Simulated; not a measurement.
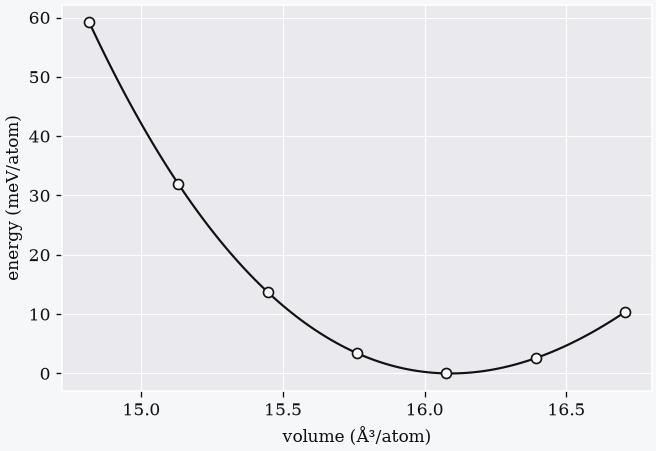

The figure shows the energy against volume for CuAu₃, space group Pm-3m (No. 221).

Structure:
```cif
data_structure
_symmetry_space_group_name_H-M 'P 1'
_symmetry_Int_Tables_number 1
_cell_length_a 3.9800
_cell_length_b 3.9800
_cell_length_c 3.9800
_cell_angle_alpha 90.000
_cell_angle_beta 90.000
_cell_angle_gamma 90.000
_cell_volume 63.04
loop_
_atom_site_label
_atom_site_type_symbol
_atom_site_fract_x
_atom_site_fract_y
_atom_site_fract_z
_atom_site_occupancy
Au1 Au 0.50000 0.50000 0.00000 1
Au2 Au 0.50000 0.00000 0.50000 1
Au3 Au 0.00000 0.50000 0.50000 1
Cu1 Cu 0.00000 0.00000 0.00000 1
```

Calculation: plane-wave DFT, no spin polarisation; energies at scaled volumes of the given cell, shape and fractions fixed, counted from the fit's minimum, third-order Birch-Murnaghan fit. Level: r2SCAN.

```tsv
setting	value
k mesh	7×7×7
occupations	Fermi–Dirac
smearing width	0.05 eV
potentials	built-in PAW
wave cutoff	500 eV
density cutoff	2000 eV
```

This calculation gives: equilibrium volume 16.09 Å³/atom and bulk modulus 154 GPa.

Now the level changes from r2SCAN to LDA. The second calculation uses wave cutoff 420.0 eV. What happens?

The equilibrium volume falls from 16.09 to 15.24 Å³/atom (−5.3 %) and the bulk modulus rises from 154 to 195 GPa (+27 %).

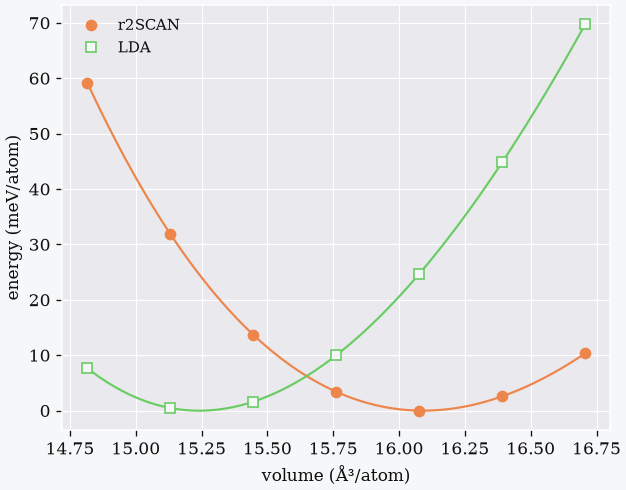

The two results together.

For both, limits of the calculation: spin-orbit coupling left out, heavy elements.

V0 and the bulk modulus come from third-order Birch–Murnaghan fits.

Wall-clock times with 4 atoms in the input: LDA single point (7 runs), 2 to 4.1 s each on one thread; r2SCAN single point (7 runs), 3 to 3.5 s each on 2 threads; LDA equation of state, 19 s on one thread; r2SCAN equation of state, 23 s on 2 threads. They ran on Intel Xeon 6975P-C (Granite Rapids) or Intel Xeon at 2.3 GHz. Each time covers all that its run computed. The hosts were shared with other jobs. The program was a development build.
